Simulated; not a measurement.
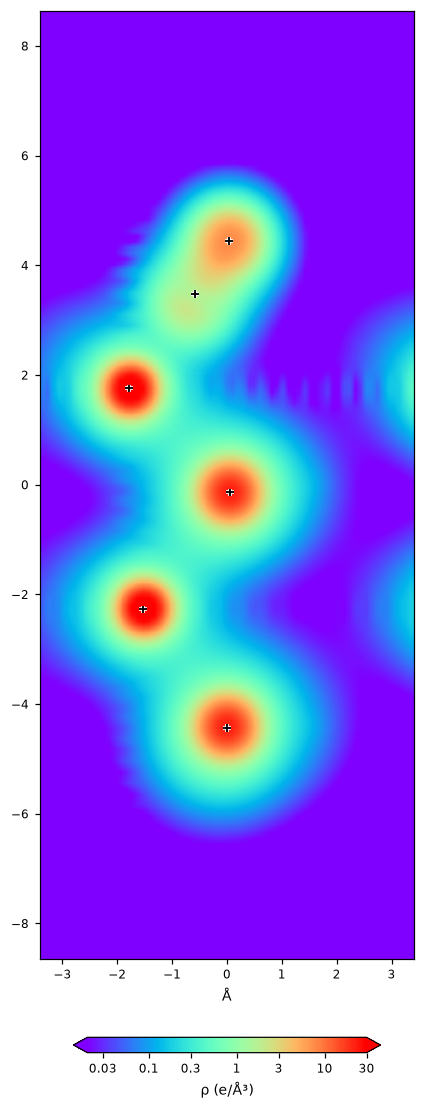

The valence charge density (pseudo) on a plane through atoms (crosses mark nuclei in the plane).

Level of theory: DFT PBE+D3(BJ), scalar-relativistic, plane waves, PAW.

Candidates:
A. Pt, a = 3.93 Å, b = 3.93 Å, c = 3.93 Å, α = 90.00°, β = 90.00°, γ = 90.00°. Space group Fm-3m.
B. Ga8Sb8CO (slab), a = 8.67 Å, b = 6.13 Å, c = 24.50 Å, α = 90.00°, β = 90.00°, γ = 90.00°. Relaxed with some atoms held in place (force components of up to 1.2 eV/Å remain on those).
C. GaSb (slab), a = 8.67 Å, b = 6.13 Å, c = 22.50 Å, α = 90.00°, β = 90.00°, γ = 90.00°. Relaxed with some atoms held in place (force components of up to 1.2 eV/Å remain on those).

**Which system is this?**

Candidate B: Ga8Sb8CO on the (100) plane of the calculation cell, a cut from vacuum to vacuum, which holds Sb, Ga, C and O. C–O (1.14 Å): the density is about 4 e/Å³ at the midpoint. Ga–C (2.10 Å): the density is about 0.53 e/Å³ at the midpoint.

Cost: 3 timed runs behind this took 2.1 to 36 s of wall time each, on 4 threads of various AMD EPYC, Arm Neoverse and Intel Xeon processors. The hosts were shared with other jobs. The program was a development build.
